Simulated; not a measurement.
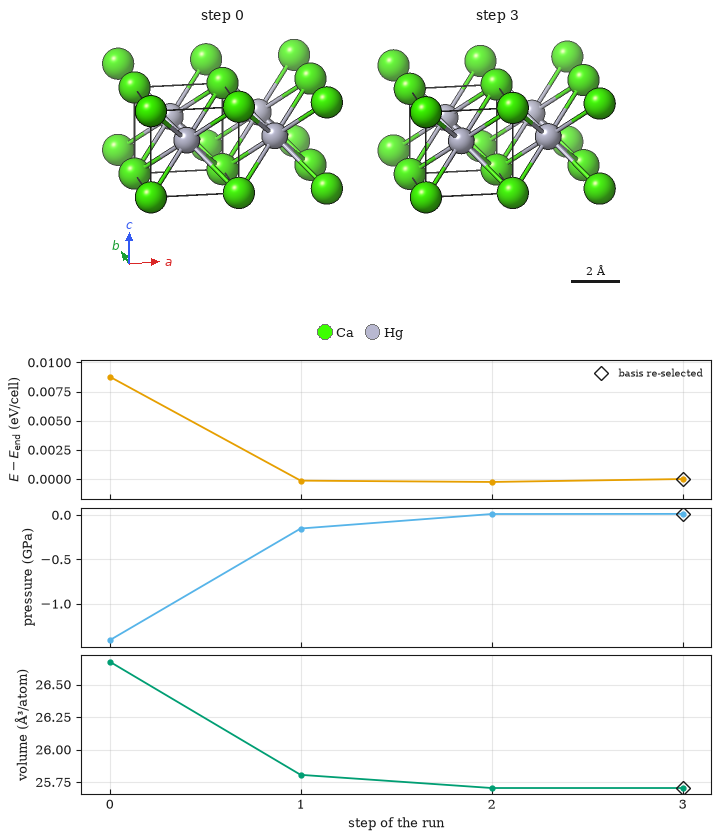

First and last geometry of a relaxation of solid CaHg (a generated structure, set up in Pm-3m), with the history of the run. A ball-and-stick model of the cell of the calculation, repeated 2 × 2 × 1 with one cell outlined, seen slightly off an axis.

Case: Ba → Ca on all its sites, cell and atoms relaxed.

The calculation used DFT PBEsol, scalar-relativistic, plane waves, PAW.

The input:
```yaml
crystal:
  lattice:
    - [3.7645775015, 0.0, 0.0]
    - [0.0, 3.7645775015, 0.0]
    - [0.0, 0.0, 3.7645775015]
  atoms:
    - { symbol: Ca, position: [0.0, 0.0, 0.0] }
    - { symbol: Hg, position: [0.5, 0.5, 0.5] }
basis:
  ecutwfc: 420
kpoints:
  mp_grid: { grid: [12, 12, 12] }
hamiltonian:
  xc: pbesol
scf:
  occupations: { method: gaussian, width: 0.1 }
output:
  forces: true
  stress: true
  eigenvalues: true
relax:
  adjacent_minimum: "off"
  f_tol: 0.01
  max_steps: 60
  cell: { stress_tol: 0.1 }
```

Q: Read the history and describe the run.

A: It converged. After 2 accepted moves (3 points after the start) the energy has fallen by 8.8 meV per cell of the calculation. All forces vanish by symmetry, so only the cell relaxes. The pressure goes from −1.41 to 0.01 GPa. The SCF was repeated once at an unchanged geometry on a basis and grid sized afresh for the cell, which shifted the energy by 0.3 meV per cell of the calculation at most. The atoms keep their places relative to the cell (all moves are under 0.005 Å). The drawn cell changes as follows: a = b = c 3.765 → 3.718 Å (−1.2 %); the volume changes by −3.6 %. Among the contacts that change: Ca1–Hg2 3.260 → 3.220 Å. The space group stays Pm-3m (No. 221). The run took about 13 core-seconds on a shared host.
